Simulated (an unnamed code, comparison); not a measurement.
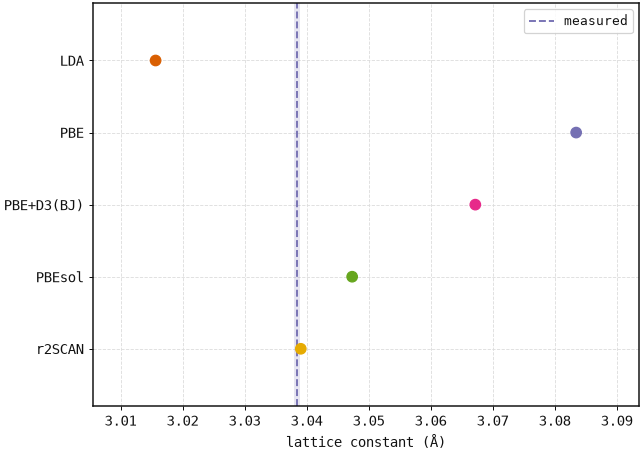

The figure shows the lattice constant b (C2/m, standard setting) by several levels of theory beside the measured value for Ga₂O₃ (beta, monoclinic), space group C2/m (No. 12).

How it was computed, with the unnamed code: density functional and related methods for the ideal system with static nuclei, beside a published experiment.

measurement temperature 300 K.

The measurement: XRD Rietveld refinement.

Settings: LDA: 420 eV, k mesh 10×10×6, own relaxed cell; PBE: 420 eV, k mesh 10×10×6, own relaxed cell; PBE+D3(BJ): 420 eV, k mesh 10×10×6, own relaxed cell; PBEsol: 420 eV, k mesh 10×10×6, own relaxed cell; r2SCAN: 500 eV, k mesh 8×8×4, own relaxed cell.

Q: What is the measured value?

A: The measured value is 3.0384 ± 0.0005 Å.

Q: Which level comes nearest, and how far is each from the measurement?

A: Nearest: r2SCAN. From nearest to farthest: r2SCAN 3.039 (under 0.05 % off); PBEsol 3.047 (+0.3 %); LDA 3.016 (−0.7 %); PBE+D3(BJ) 3.067 (+0.9 %); PBE 3.083 (+1.5 %) (values in Å).

Q: Do the levels err to one side?

A: The measurement lies within the span of the levels: LDA falls short and PBE overshoots, the usual pattern of over- and underbinding.

Keep in mind: about the measurement: refined in an unmilled two-phase mixture with alpha-Fe2O3; about the measurement and the calculation: same cell edge of the same monoclinic phase in the same C2/m setting; measured at 300 K, computed for static nuclei.

Wall times with 10 atoms in the input, where recorded: r2SCAN single point, 5.5 s on 8 threads; r2SCAN cell relaxation, 57 s on 8 threads; PBE+D3(BJ) cell relaxation, 58 s on 8 threads; LDA cell relaxation, 66 s on 8 threads; PBE cell relaxation, 67 s on 4 threads; PBEsol cell relaxation, 72 s on 4 threads. They ran on Arm Neoverse V2 or Intel Xeon Platinum 8375C (Ice Lake). This isn't a like-for-like benchmark. The hosts were shared with other jobs. The unnamed code was a development build.
